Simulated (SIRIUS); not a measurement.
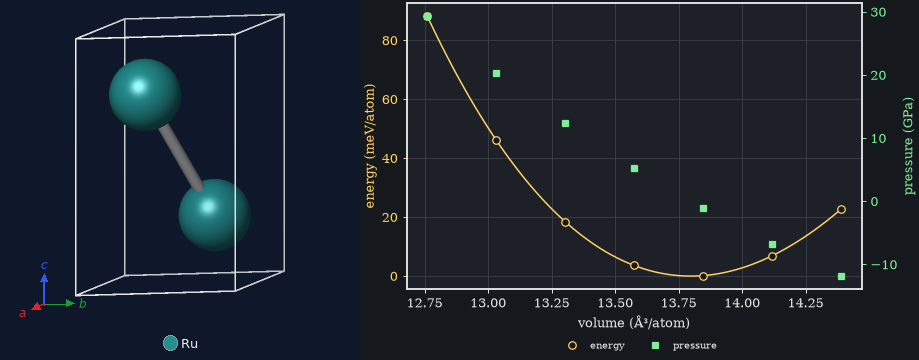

The plot gives the computed energy and pressure against volume for Ru, space group P6_3/mmc (No. 194). The conventional cell is drawn beside the plot.

Structure:
```xyz
2
Lattice="2.7058 0.0000 0.0000 -1.3529 2.3433 0.0000 0.0000 0.0000 4.2819" Properties=species:S:1:pos:R:3 pbc="T T T"
Ru    1.3529    0.7811    3.2114
Ru    0.0000    1.5622    1.0705
```

Computed with SIRIUS 7.12.0: plane-wave DFT, no spin polarisation; energies at scaled volumes of the given cell, shape and fractions fixed, counted from the fit's minimum, third-order Birch-Murnaghan fit. Level: PBE.

- k mesh: 6×6×3
- occupations: Fermi–Dirac
- smearing width: 0.05 eV
- potentials: own sr pbe nc
- wave cutoff: 1152 eV
- density cutoff: 4606 eV

> How stiff is the solid, and where is its volume at rest?

A third-order Birch–Murnaghan fit gives V0 = 13.80 Å³/atom, B0 = 311 GPa and B′ = 4.8.

> How does the pressure vary with volume?

It falls from 29.35 GPa at volume 12.76 Å³/atom to −11.84 GPa at 14.39 Å³/atom, and changes sign near 13.80 Å³/atom.

Limits of the calculation: coarse k mesh; the atomic fractions, and in a volume scan the shape, are frozen while scaling, which makes layered, chain and framework solids too stiff.

Run time: the SIRIUS run behind this (2 atoms in its input) took 91 s (wall time) on one thread of Intel Xeon Platinum 8488C (Sapphire Rapids). The host was shared, so the time is rough.
